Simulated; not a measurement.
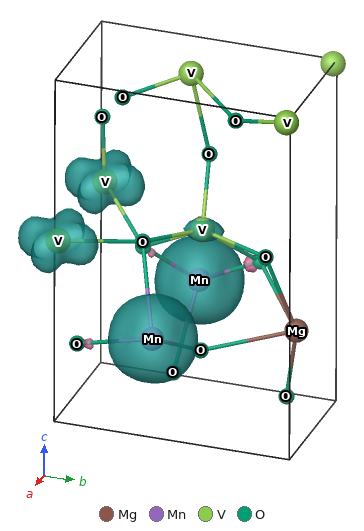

*MgMnV4O12. Isosurfaces of the spin density at +0.15 (teal) and −0.15 e/Å³ (pink), seen slightly off an axis. Sticks mark near contacts.*

Space group P1; a cell that goes back to a database of computed crystals (as listed there, or changed since), not necessarily the ambient phase; not relaxed (largest force 1.6 eV/Å); computed pressure about −5 GPa in this cell; Hubbard U of 2.9 eV on Mn d only; spin-polarised.

Computed with an electronic-structure code, DFT, PBE+U, plane-wave PAW, default files, scalar-relativistic.

Core electrons are frozen (PAW), and the valence fields are smoothed inside the atomic spheres.

Which atoms carry the moments, and with what signs?

Answer. The largest spin moments sit on Mn: +3.5 μB in one cell of 18 atoms, with smaller moments on other sites: V (up to +0.54 μB) and O (up to −0.06 μB): parallel main moments, as the calculation's own cell holds one site of this kind. The cell of the calculation (18 atoms) carries 5.0 μB of net spin moment.

Run time: the run behind this (18 atoms in its input) took 5.5 min of wall time on 2 threads of Intel Xeon at 2.5 GHz (Skylake/Cascade Lake), with a peak memory of 1.4 GiB. The host was shared, so the time is rough. The program was a development build.
